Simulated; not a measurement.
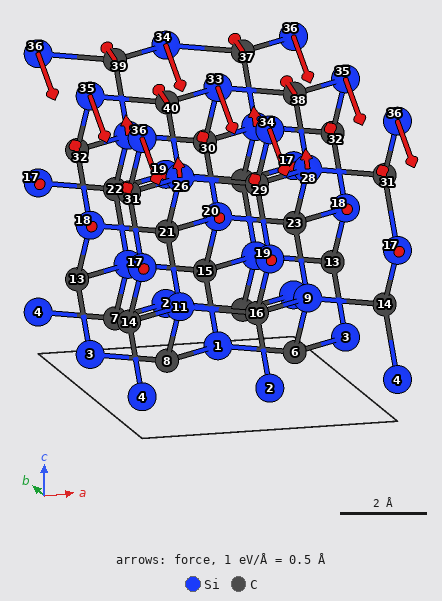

Starting geometry of a slab of composition SiC (cut from the F-43m phase) with the computed forces as red arrows. A ball-and-stick model of the cell of the calculation, outlined in the plane, without the vacuum (origin shifted), seen slightly off an axis.

Case: clean slab, lower planes held. The slab is the (1 1 0) face of SiC. 16 atoms are held fixed.

Method: DFT PBE, scalar-relativistic, plane waves, PAW. Settings: plane-wave cutoff 420 eV; k-point mesh 3 × 2 × 1; occupations gaussian; smearing width 0.05 eV; no spin polarisation; dipole correction; atoms relaxed in a fixed cell; force threshold 0.03 eV/Å; at most 70 steps.

Is this structure relaxed? If not, where do the atoms go?

It isn't relaxed: the largest force vector, on Si atoms, is 3.28 eV/Å. The final displacements follow the starting forces only in part (cosine between the two patterns 0.81). The largest moves, 0.35 Å, are those of Si atoms. By element the largest moves are Si 0.35 Å, C 0.03 Å. The lattice vectors keep their values. Near-neighbour distances that change, for instance: Si–Si 3.097 → 2.794 Å, C–Si 1.896 → 1.784 Å, C–Si 1.896 → 1.944 Å, C–Si 1.896 → 1.858 Å. Among the angles between lasting bonds that change: Si–C–Si 109.5° → 97.9°, Si–C–Si 109.5° → 120.5°, C–Si–C 109.5° → 120.5°. After 4 accepted moves (5 points after the start) the energy has fallen by 2.635 eV per cell of the calculation. The largest force component goes from 2.9 to 0.016 eV/Å. 1 step only repeated the SCF at the same geometry. Cost: 90 s on 4 threads of Intel(R) Xeon(R) Platinum 8375C CPU @ 2.90GHz (Ice Lake), on a shared host, peak memory 2.4 GiB.
